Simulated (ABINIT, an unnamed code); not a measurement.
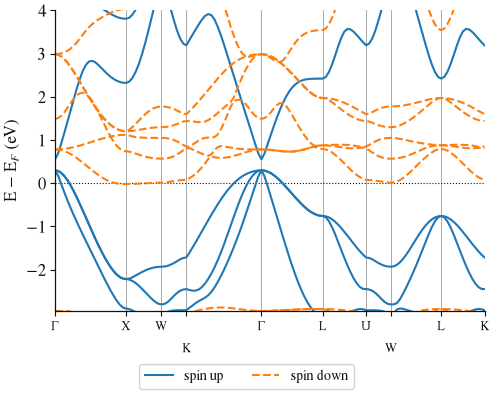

Band structure. Energies are counted from the Fermi level. The path runs straight from each named point to the next.

Which of these calculations gave it?
A. cubic perovskite-type CsSnI₃, space group Pm-3m, 5 atoms in the cell (cubic a = 6.206 Å); PBEsol
B. zincblende MnSe, space group F-43m, 2 atoms in the primitive cell (cubic a = 5.820 Å); PBEsol
C. CdI2-type SiTe₂, space group P-3m1, 3 atoms in the cell, strain z fixed volume of −0.04 (a = 3.879 Å, c = 6.796 Å (hexagonal axes)); PBEsol
D. RhPd, space group R-3m (No. 166), 2 atoms in the primitive cell (a = 2.758 Å, c = 13.486 Å (hexagonal axes)); LDA

B. A metal: bands cross the Fermi level along this path. A face-centred cubic lattice: the path Γ–X–W–K–Γ–L–U–W–L–K runs through the special points of its Brillouin zone.

Level of theory: PBEsol, PseudoDojo NC SR PBEsol v0.4.1 standard, collinear spin, ferromagnetic start, no spin-orbit coupling, 8×8×8 k mesh, 1306 eV cutoff, Fermi-Dirac smearing of 0.05 eV; code ABINIT 10.8.3 (patched build).

The run ends ferromagnetic, with 4.89 μB a cell. Spin-orbit coupling is left out, which matters for Se. The magnetic state is the one that this start led to; another may lie lower. Semilocal functionals can close the gap of such a compound with an open d shell, so a metal here doesn't prove that the real material is one.

Wall-clock times: PBEsol band structure in the unnamed code (2 runs, 3 to 5 atoms), 7.8 to 9 s each on 2 to 4 threads; LDA band structure in the unnamed code (2 atoms), 70 s on one thread. They ran on various Arm Neoverse and Intel Xeon processors. The times give a sense of scale, and aren't a controlled comparison. The hosts were shared with other jobs. One program was a development build of the unnamed code.
